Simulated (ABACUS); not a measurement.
## TiRu: 7 runs along one coordinate

System: TiRu (Pm-3m, 2 atoms in the cell).
Method: Kohn-Sham DFT of a periodic cell, PBE, PseudoDojo NC SR 0.4.1 PBE standard, no spin polarisation (ABACUS 3.10.1).

The 7 runs differ only in the geometry, by an even scaling of the cell at fixed fractional positions. The structure derives from an entry of the Crystallography Open Database.

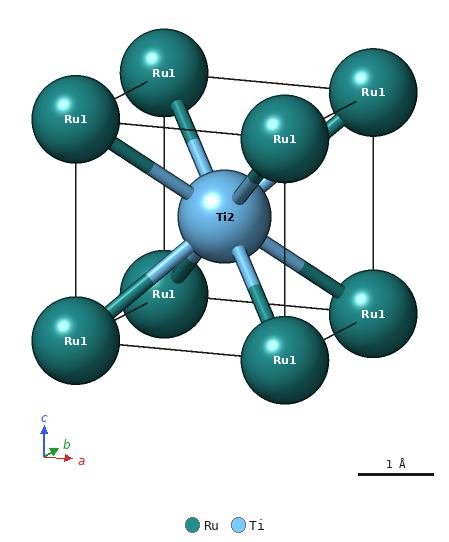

Figure 1. The structure of run 4 (ball-and-stick view of the cell of the calculation, seen slightly off an axis; atoms are numbered from 1 in the order of the input).

## Input file of run 4
```
INPUT_PARAMETERS
suffix              TiRu
calculation         scf
basis_type          lcao
pseudo_dir          ./
orbital_dir         ./
symmetry            1
dft_functional      pbe
ecutwfc             100
pseudo_rcut         10
nspin               1
nbands              18
ks_solver           genelpa
smearing_method     fd
smearing_sigma      0.00367493
scf_thr             1e-07
scf_nmax            100
mixing_type         broyden
mixing_beta         0.7
cal_force           1
cal_stress          1
out_mul             1
```

## File STRU of run 4
```
ATOMIC_SPECIES
Ru 101.0700 Ru.upf
Ti 47.8670 Ti.upf

NUMERICAL_ORBITAL
Ru_confined-atom_7au_3s2p2d1f.orb
Ti_confined-atom_7au_3s2p2d1f.orb

LATTICE_CONSTANT
1.8897261246

LATTICE_VECTORS
3.0670000000 0.0000000000 0.0000000000
0.0000000000 3.0670000000 0.0000000000
0.0000000000 0.0000000000 3.0670000000

ATOMIC_POSITIONS
Direct

Ru
0.0
1
0.0000000000 0.0000000000 0.0000000000 1 1 1

Ti
0.0
1
0.5000000000 0.5000000000 0.5000000000 1 1 1
```

## File KPT of run 4
```
K_POINTS
0
Gamma
9 9 9 0 0 0
```

Command:
```bash
OMP_NUM_THREADS=1 mpirun -np 4 abacus > log
```

Run 2 differs from it as follows:
```diff
-3.0670000000 0.0000000000 0.0000000000
-0.0000000000 3.0670000000 0.0000000000
-0.0000000000 0.0000000000 3.0670000000
+3.0255489728 0.0000000000 0.0000000000
+0.0000000000 3.0255489728 0.0000000000
+0.0000000000 0.0000000000 3.0255489728
```

## Results, with one run withheld

| run | volume per atom (Å³) | free energy per atom, from the lowest run given (meV) | pressure (GPa) |
| --- | --- | --- | --- |
| 1 | 13.559 | 68.51 | 20.63 |
| 2 | 13.848 | ? | ? |
| 3 | 14.136 | 15.71 | 9.17 |
| 4 | 14.425 | 3.61 | 4.27 |
| 5 | 14.713 | 0.00 | −0.18 |
| 6 | 15.002 | 3.99 | −4.14 |
| 7 | 15.290 | 14.71 | −7.70 |

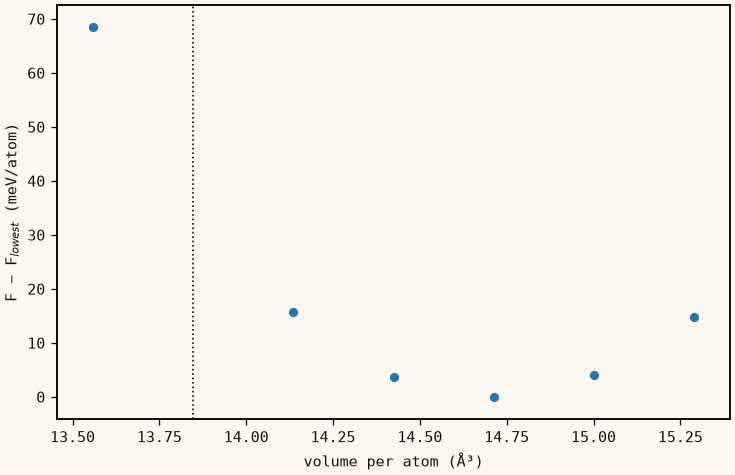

Figure 2. Free energy per atom of the runs given; the dotted line marks run 2.

What should run 2 give?

A cubic polynomial in V^(−2/3) (the Birch–Murnaghan form), fitted to the 6 runs given, misses them by at most 0.04 meV per atom. With x = V^(−2/3) − 0.16816 Å⁻², it reads F = 1.8984 + 2460.6 x + 8.0059e+05 x² + 2.5137e+05 x³ (meV per atom). At run 2 it gives 36.92 meV per atom, and the run itself gives 36.94. The slope of the fit gives a pressure −dF/dV of 14.56 GPa there, and the run prints 14.58 GPa. The fit has its minimum at 14.703 Å³ per atom, where V d²F/dV² gives 215 GPa: the bulk modulus at this level, since symmetry fixes the shape and the positions.

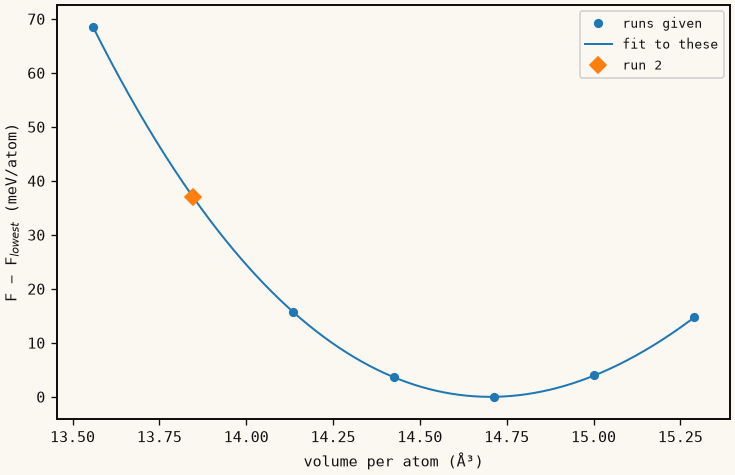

Figure 3. The fit and the withheld run.

## Some lines of the output (run 2)
```
[...]
 E_Fermi        1.4948168204         20.3380262233
 E_Fermi        1.5043529455         20.4677718618
 E_Fermi        1.4929346628         20.3124181562
 E_Fermi        1.4936848651         20.3226251817
 E_Fermi        1.4934738866         20.3197546722
 E_Fermi        1.4935177957         20.3203520855
 E_Fermi        1.4935284641         20.3204972370
 E_Fermi        1.4935274936         20.3204840325
 E_KS(sigma->0) -320.9694834793      -4367.0138594352
 E_Fermi        1.4935273403         20.3204819475
 final etot is -4367.0156026 eV
 EFERMI = 20.320481948 eV
 TOTAL-PRESSURE: 145.794514 KBAR
 !FINAL_ETOT_IS -4367.0156026160102556 eV
```

Notes: Points of doubt noted for this run: home made orbitals.

Wall time of the runs with 2 atoms in the input: PBE equation of state (6 runs), 6.3 to 7.1 s each; PBE single point, 6.7 s. They ran on 4 MPI ranks of AMD EPYC 7B13 (Zen 3). Each time covers all that its run computed. The hosts were shared, so the times are rough.
